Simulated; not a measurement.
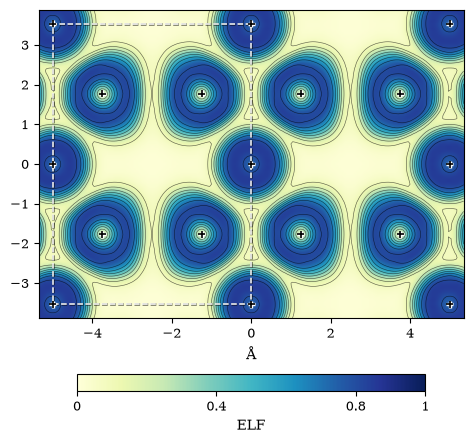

The electron localisation function on a plane through atoms (crosses mark nuclei in the plane).

These are results of an electronic-structure code, DFT LDA, scalar-relativistic, plane waves, PAW, not measurements.

Candidates:
A. HfO₂, a = 5.00 Å, b = 5.00 Å, c = 5.00 Å, α = 90.00°, β = 90.00°, γ = 90.00°. Space group Fm-3m.
B. BN, a = 3.58 Å, b = 3.58 Å, c = 3.58 Å, α = 90.00°, β = 90.00°, γ = 90.00°. Space group F-43m; a cell that goes back to a database of computed crystals (as listed there, or changed since), not necessarily the ambient phase.

### Which candidate gave the map?

Candidate A: HfO₂ on the (101) plane of the conventional cell, which holds Hf and O. Hf–O (2.17 Å): the ELF peaks at about 0.85 in the valence shell of O, 0.6 Å from its nucleus, and drops to about 0.15 between the two atoms (no localised pair shows between them).

Cost: of two timed runs behind this (LDA cell relaxation; inputs of 2 to 3 atoms), the shorter needed 4.2 s of wall time and the longer 5.8 s, on one thread of Arm Neoverse N1. The hosts were shared, so the times are rough. The program was a development build.
